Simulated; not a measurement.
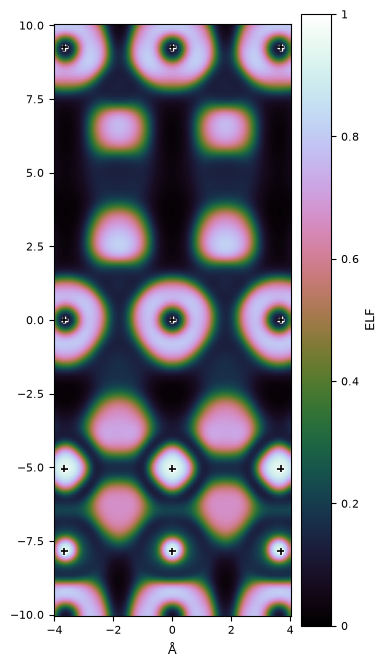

The electron localisation function on a plane through atoms (crosses mark nuclei in the plane).

Method: Kohn-Sham DFT of a periodic cell, PBE, built-in PAW.

Candidates:
A. CrCuSe2, a = 3.68 Å, b = 3.68 Å, c = 19.37 Å, α = 90.00°, β = 90.00°, γ = 120.00°. Space group R3m; not relaxed (largest force 0.8 eV/Å); spin-polarised.
B. MnV, a = 2.90 Å, b = 2.90 Å, c = 2.90 Å, α = 90.00°, β = 90.00°, γ = 90.00°. Space group Pm-3m; computed pressure about −7 GPa in this cell; the program warned that a starting moment wasn't kept; spin-polarised, but the moments vanished.

### Which candidate gave the map?

Candidate A: CrCuSe2 on the (100) plane of the conventional cell, which holds Se, Cu and Cr.

Run times: of two timed runs behind this (PBE single point; inputs of 2 to 4 atoms), the shorter took 3 s of wall time and the longer 48 s, on 2 threads of Arm Neoverse V1 or Arm Neoverse V2. The hosts were shared, and the program was a development build.
